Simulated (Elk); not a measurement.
## Energy of ZrB$_{2}$ along an even scaling of the cell

System: ZrB$_{2}$ (P6/mmm, 3 atoms in the cell).
Method: Kohn-Sham DFT of a periodic cell, PBEsol, APW+lo converged, no spin polarisation (Elk 11.2.3 (patched build)).

The 7 runs differ only in the geometry, by an even scaling of the cell at fixed fractional positions. The structure derives from an entry of the Crystallography Open Database.

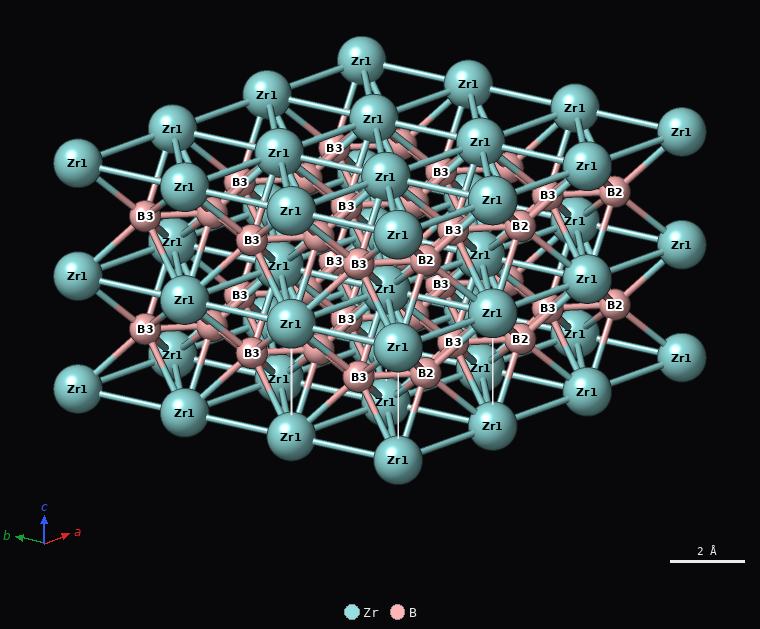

Figure 1. The structure of run 4 (ball-and-stick view of the cell of the calculation, repeated 3 × 3 × 2, seen at an oblique angle; atoms are numbered from 1 in the order of the input). An atom can appear more than once, as a periodic image.

## Input of run 4
```
tasks
  0

xctype
  22

rgkmax
  10.0

gmaxvr
  20.0

lmaxapw
  10

lmaxo
  10

nrmtscf
  1.5

nxlo
  2

lorbcnd
  .true.

nempty
  8

epspot
  1e-06

epsengy
  1e-05

maxscl
  120

stype
  3

swidth
  0.001837466

tforce
  .true.

sppath
  './'

avec
  5.99043181506 0.00000000000 0.00000000000
  -2.99521590753 5.18786613149 0.00000000000
  0.00000000000 0.00000000000 6.67640239830

atoms
  2
  'Zr.in'
  1
  0.0000000000 0.0000000000 0.0000000000   0.000 0.000 0.000
  'B.in'
  2
  0.6666666667 0.3333333333 0.5000000000   0.000 0.000 0.000
  0.3333333333 0.6666666667 0.5000000000   0.000 0.000 0.000

ngridk
  10 10 8
```

Command:
```bash
OMP_NUM_THREADS=8 elk
```

Run 3 has the same physical settings and fractional positions; its lattice vectors (Å) are:
```
   3.148724    0.000000    0.000000
  -1.574362    2.726875    0.000000
   0.000000    0.000000    3.509288
```

## Results, with one run withheld

```tsv
run	volume per atom (Å³)	free energy per atom, from the lowest run given (meV)
1	9.634	14.46
2	9.839	2.54
3	10.044	?
4	10.249	0.00
5	10.454	8.06
6	10.659	21.55
7	10.864	39.97
```

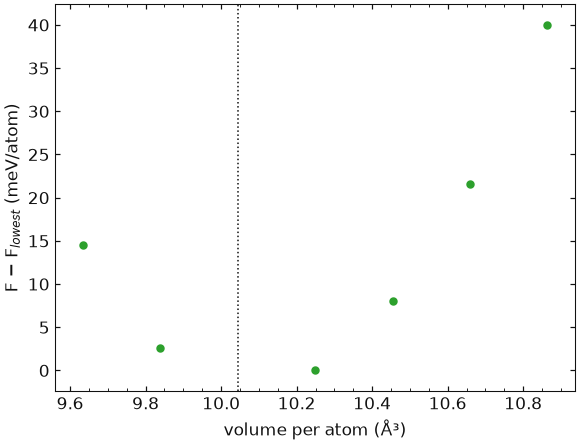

Figure 2. Free energy per atom of the runs given; the dotted line marks run 3.

What should run 3 give?

A cubic polynomial in V^(−2/3) (the Birch–Murnaghan form), fitted to the 6 runs given, misses them by under 0.01 meV per atom. With x = V^(−2/3) − 0.21168 Å⁻², it reads F = 0.50161 − 2023.7 x + 3.8648e+05 x² − 82920 x³ (meV per atom). At run 3 it gives −2.05 meV per atom, and the run itself gives −2.05. The fit has its minimum at 10.080 Å³ per atom, where V d²F/dV² gives 250 GPa. Cell shape and fractional positions are held, so this is the stiffness under even scaling; the relaxed bulk modulus wasn't computed.

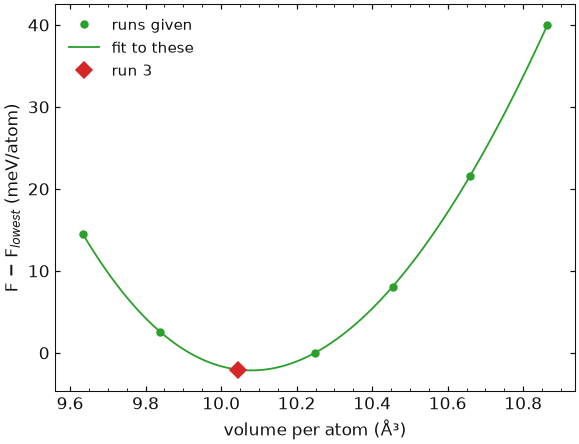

Figure 3. The fit and the withheld run.

## End of the output (run 3)
```
[...]
  species : 2 (B)
   atom 1                    :    3.586307132     (  0.2652652313E-03)
   atom 2                    :    3.586307132     (  0.2652652313E-03)
 total in muffin-tins        :    44.64476528
 total calculated charge     :    49.99944838
 total charge                :    50.00000000
 error                       :   0.5516232294E-03

┌──────────────────────────────┐
│ Self-consistent loop stopped │
└──────────────────────────────┘

Warning : core states of species 2 leak from the muffin-tin :   0.2652652313E-03

Wrote STATE.OUT

Warning : forces can be off the total's slope at a low rgkmax or by a GGA

Forces :
 species :    1 (Zr)
  atom :    1
   Hellmann-Feynman          :     0.00000000   -0.00000000    0.00000000
   IBS                       :    -0.00000000    0.00000000    0.00000000
   total force               :     0.00000000   -0.00000000    0.00000000
   total magnitude           :     0.00000000
 species :    2 (B)
  atom :    1
   Hellmann-Feynman          :     0.00000000    0.00000000    0.00000000
   IBS                       :    -0.00000000   -0.00000000   -0.00000000
   total force               :     0.00000000   -0.00000000    0.00000000
   total magnitude           :     0.00000000
  atom :    2
   Hellmann-Feynman          :    -0.00000000    0.00000000    0.00000000
   IBS                       :     0.00000000   -0.00000000   -0.00000000
   total force               :    -0.00000000    0.00000000    0.00000000
   total magnitude           :     0.00000000
```

Warnings of the run: core states of species 2 leak from the muffin-tin; forces can be off the total's slope: 2 to 8 per cent in diamond at rgkmax 7 and under, 4e-4 Ha/bohr in iron by PBE: check them with a larger rgkmax.

Cost: 7 timed runs behind this (PBEsol equation of state; inputs of 3 atoms) took 67 to 86 s of wall time each (median 75 s), on 8 threads of Intel Xeon Platinum 8259CL (Skylake/Cascade Lake). The hosts were shared with other jobs.
